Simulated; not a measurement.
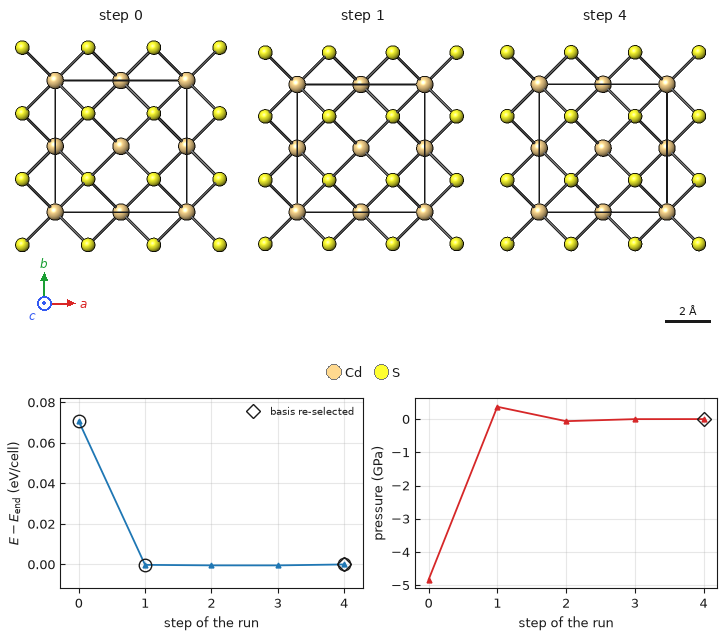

Frames of a relaxation of a crystal of CdS (built on the database structure type), marked on the history of the run. Style: ball-and-stick. Shown: the conventional cell (4 times the calculation's cell), along the c axis. Lengths and directions refer to the drawn axes.

The calculation used an electronic-structure code, DFT, LDA, plane waves, PAW. (plane-wave cutoff 420 eV; k-point mesh 6 × 6 × 6; occupations fermi dirac; smearing width 0.02 eV; no spin polarisation; cell and atoms relaxed; force threshold 0.005 eV/Å)

Question: Describe the path.

Answer: Over 3 accepted moves (4 points after the start) the energy falls by 70.7 meV per cell of the calculation. All forces vanish by symmetry, so only the cell relaxes. The pressure goes from −4.84 to 0.00 GPa. At 1 point the geometry stayed and the basis and grid were re-selected for the new cell (energy shift of 0.5 meV per cell of the calculation at most each time). The atoms keep their places relative to the cell (all moves are under 0.005 Å). The drawn cell changes as follows: a = b = c 5.926 → 5.757 Å (−2.9 %); the volume changes by −8.3 %. Near-neighbour distances that change, for instance: Cd–S 2.566 → 2.493 Å. The space group stays F-43m (No. 216). Energy changes below include the shifts from bases selected anew. From step 0 to 1: volume −8.8 %, energy −70.9 meV per cell of the calculation. From step 1 to 4: volume +0.5 %, energy +0.2 meV per cell of the calculation.

| step | E − E(0), meV/atom | pressure, GPa | volume, Å³/atom | note |
| --- | --- | --- | --- | --- |
| 0 | 0.00 | -4.84 | 26.011 |  |
| 1 | -35.47 | 0.37 | 23.721 |  |
| 2 | -35.60 | -0.06 | 23.870 |  |
| 3 | -35.61 | 0.00 | 23.849 |  |
| 4 | -35.37 | 0.00 | 23.849 | same geometry, new basis |

Timing: the LDA relaxation behind this (2 atoms in its input) needed 2.7 s of wall time on 2 threads of AMD EPYC 7R13 (Zen 3), with a peak memory of 0.53 GiB. Command: `dft run input.yaml --threads 2 --pin off --max-ram 20275MiB --backend cpu --events-out ev --progress --plain --runs-dir out`. The host was shared with other jobs. The program was a development build.
